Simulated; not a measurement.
Co3W

Input

```
crystal:
  lattice:
    - [3.5505645536, 0.0, 0.0]
    - [0.0, 3.5505645536, 0.0]
    - [0.0, 0.0, 3.5505645536]
  atoms:
    - { symbol: Co, position: [0.5, 0.5, 0.0], spin: -0.25 }
    - { symbol: Co, position: [0.5, 0.0, 0.5], spin: -0.25 }
    - { symbol: Co, position: [0.0, 0.5, 0.5], spin: -0.25 }
    - { symbol: W, position: [-0.0422468027, 0.0, 0.0] }
basis:
  ecutwfc: 420
kpoints:
  mp_grid: { grid: [14, 14, 14] }
hamiltonian:
  xc: pbesol
scf:
  occupations: { method: gaussian, width: 0.15 }
output:
  forces: true
  stress: true
  eigenvalues: true
  populations: true
  write_density: true
  write_potential: true
  elf: true
  volumetric_format: npy
magnetization:
  spin_polarized: true
```

Launched as:

```sh
dft run input.yaml --threads 1 --pin off --max-ram 2560MiB --backend cpu --events-out ev --progress --plain --runs-dir out
```

Below, planes, directions and counts refer to the conventional cell (a = 3.55 Å, b = 3.55 Å, c = 3.55 Å, α = 90.00°, β = 90.00°, γ = 90.00°).

Space group P4mm; a structure from a database of computed crystals, not necessarily the ambient phase; changed on purpose from its base cell (all W atoms moved -0.150 Å, as atom 4 along Cartesian [1 0 0]); not relaxed (largest force 1.4 eV/Å); spin-polarised.

Theory: DFT PBEsol, scalar-relativistic, plane waves, PAW.

### Predict the valence pseudo-density and electron localisation function between the atoms.

Co–W (2.41 Å): ρ is about 0.54 e/Å³ halfway; the ELF is about 0.30 at the midpoint.
Co–W (2.62 Å): the density is about 0.37 e/Å³ at the midpoint; the ELF is about 0.30 at the midpoint (no shared electron pair shows on this line).

### Does the calculation give a band gap?

It has no gap at the Fermi level at this level of theory.

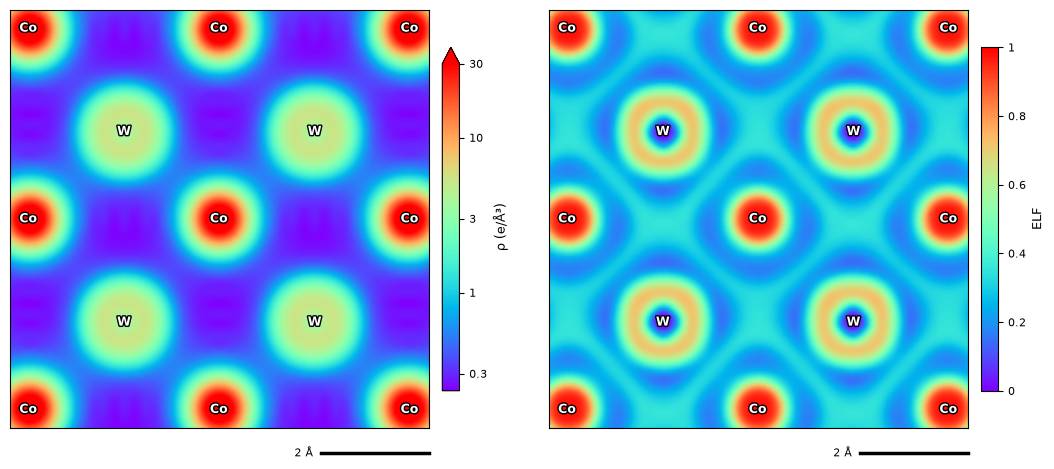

Computed valence pseudo-density and electron localisation function on the (010) plane of the conventional cell, in this order. 

The PBEsol single point behind this (4 atoms in its input) took 1.8 min on one thread of Intel Xeon 6975P-C (Granite Rapids), with a peak memory of 1 GiB. The host was shared, and the program was a development build.
